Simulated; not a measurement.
# CaO: what the fields show

```
CELL_PARAMETERS angstrom
2.44900 2.44900 4.89800
2.44900 -2.44900 0.00000
2.44900 2.44900 -4.89800
ATOMIC_POSITIONS crystal
Ca 0.50000 0.27165 0.25000
Ca 0.00000 0.77165 0.25000
Ca 0.50000 0.72835 0.75000
Ca 0.00000 0.22835 0.75000
O 0.75000 0.75000 0.50000
O 0.25000 0.25000 0.50000
O 0.75000 0.25000 0.00000
O 0.25000 0.75000 0.00000
```

Space group C2/c; computed pressure about −8 GPa in this cell.

All numbers below come from DFT PBEsol, scalar-relativistic, plane waves, PAW.

In a PAW calculation such maps are meaningful between the atoms, not at the nuclei.

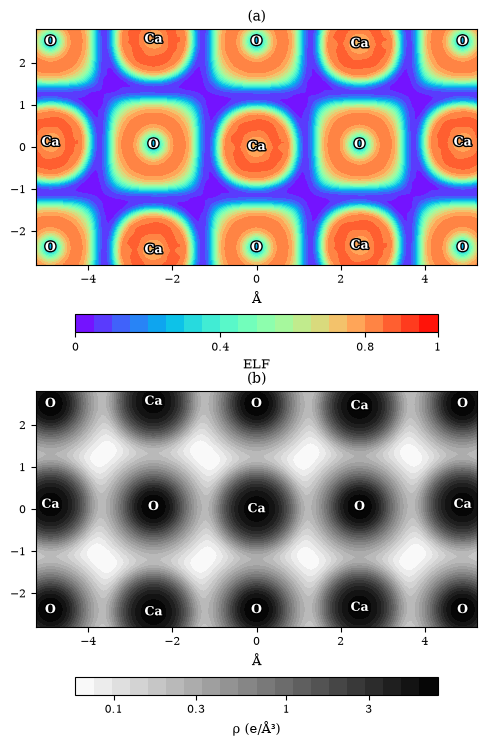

Figure 1. (a) ELF; (b) valence pseudo-density on the (111) plane of the conventional cell.

Q: What does the map show?

A: The plane passes through Ca and O nuclei.
Ca–O (2.40 Å): ρ is about 0.26 e/Å³ halfway; the ELF peaks at about 0.85 in the valence shell of O, 0.6 Å from its nucleus, and is about 0.10 at the midpoint; an ionic contact with no shared pair.
Ca–O (2.45 Å): ρ is about 0.23 e/Å³ halfway; the ELF is about 0.10 at the midpoint; an ionic contact with no shared pair.
Ca–O (2.50 Å): ρ at the midpoint is about 0.21 e/Å³; the ELF is about 0.10 at the midpoint (a closed-shell, largely ionic contact).
Between the atoms the lowest density in this plane is 0.06 e/Å³.
The features right at Ca lie inside the PAW spheres, where the map follows smoothed inner orbitals and isn't to be read closely.

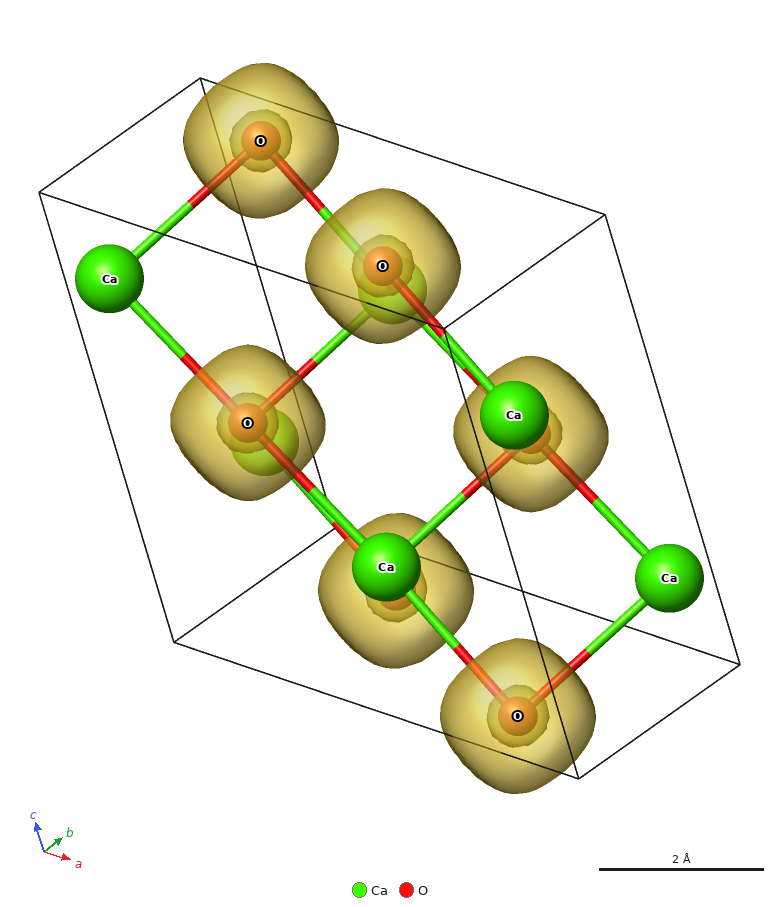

Figure 2. Isosurface of the electron localisation function at 0.7 (yellow), seen at an oblique angle. Only the valence region is drawn (cores and ρ < 0.01 e/Å³ removed). Sticks mark near contacts.

Q: Describe the localisation domains.

A: The ELF exceeds this value in four regions wrapped around O (the valence shell of each), counted in one cell of 8 atoms. Regions shared between cells count once.

Q: Metal or insulator at this level of theory?

A: It is gapped, with a Kohn–Sham gap of 3.6 eV on the k-point mesh, an upper bound to the gap of this method.

Cost: the PBEsol single point behind this (4 atoms in its input) took 10 s of wall time on 2 threads (processor not recorded). Launch command: `dft run input.yaml --threads 2 --pin off --max-ram 2560MiB --backend cpu --events-out ev --progress --plain --runs-dir out`. The program was a development build.
